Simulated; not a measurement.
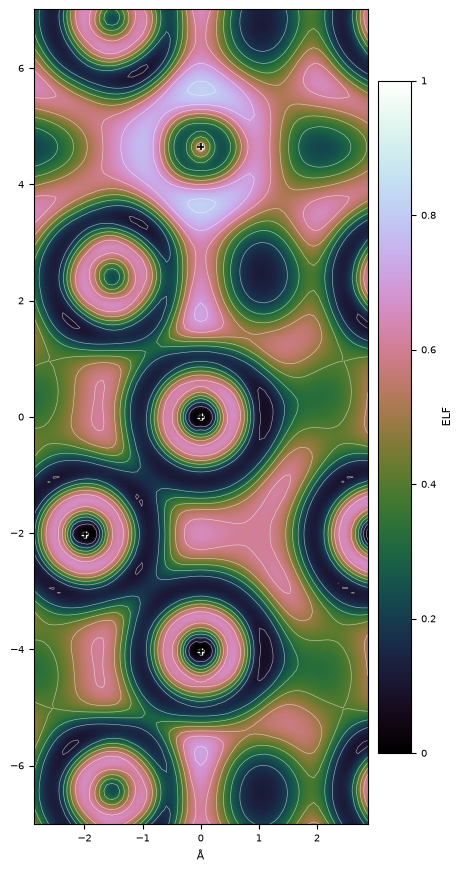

The electron localisation function on a plane through atoms (crosses mark nuclei in the plane).

The calculation used an electronic-structure code, DFT PBEsol, scalar-relativistic, plane waves, PAW.

Candidates:
A. CoO, a = 3.06 Å, b = 3.06 Å, c = 6.64 Å, α = 90.00°, β = 90.00°, γ = 120.00°. Space group R-3m; a cell that goes back to a database of computed crystals (as listed there, or changed since), not necessarily the ambient phase; spin-polarised.
B. TiO₂ (slab), a = 3.77 Å, b = 3.77 Å, c = 28.91 Å, α = 90.00°, β = 90.00°, γ = 90.00°. Computed without spin polarisation.
C. Ti₅Si, a = 5.05 Å, b = 5.05 Å, c = 13.32 Å, α = 90.00°, β = 90.00°, γ = 120.00°. Space group R32; a cell that goes back to a database of computed crystals (as listed there, or changed since), not necessarily the ambient phase; computed pressure about −4 GPa in this cell; computed without spin polarisation.

> Which candidate gave the map?

Candidate C: Ti₅Si on the (100) plane of the conventional cell, which holds Ti and Si. Ti–Ti (2.83 Å): the ELF is about 0.20 at the midpoint; no localised pair shows between them.

Wall times: PBEsol cell relaxation (2 atoms), 2.5 min on one thread of Arm Neoverse V1; PBEsol single point (6 atoms), 3.4 min on one thread of Arm Neoverse N1; PBEsol relaxation (18 atoms), 14 min on 2 threads of Arm Neoverse V1. This isn't a like-for-like benchmark. The hosts were shared, and the program was a development build.
